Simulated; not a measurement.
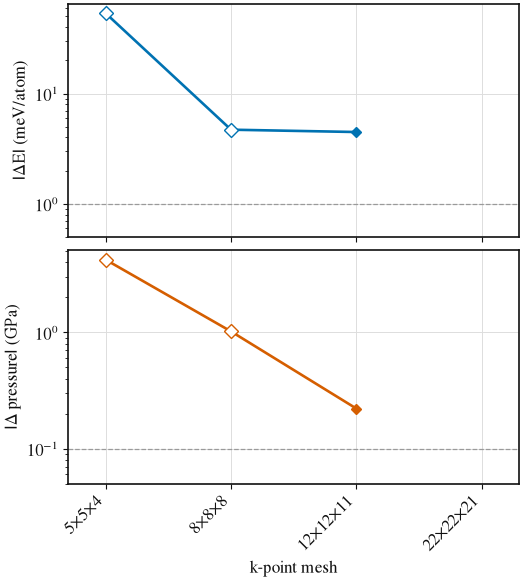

Scan of the k-point mesh.
System: N (P6_3/mmc, 2 atoms in the cell).
Method: DFT, r2SCAN, PAW with the program's default frozen-core files, scalar-relativistic; cutoff 500 eV, Fermi–Dirac smearing of 0.05 eV.
ΔE is the free energy less its value at the densest setting, 22×22×21.
Dashed lines or grey bands mark the tolerance: 1 meV/atom and 0.1 GPa.
On logarithmic panels, open markers lie below the reference value and filled ones above.

Question: What is enough for the free energy to 1 meV/atom?

Answer: The free energy at the last setting but one, 12×12×11, is still more than 1 meV/atom from the densest setting's value, so the scan doesn't show it converged. It is off by 53 meV/atom at 5×5×4, 4.7 meV/atom at 8×8×8 and 4.5 meV/atom at 12×12×11.

Question: And the pressure, to 0.1 GPa?

Answer: The pressure at the last setting but one, 12×12×11, is still more than 0.1 GPa from the densest setting's value, so the scan doesn't show it converged. It is off by 4.2 GPa at 5×5×4, 1 GPa at 8×8×8 and 0.22 GPa at 12×12×11.

Run times: 4 timed runs behind this (inputs of 2 atoms) took 1.1 to 9.3 s of wall time each, on one thread (processor not recorded). The program was a development build.
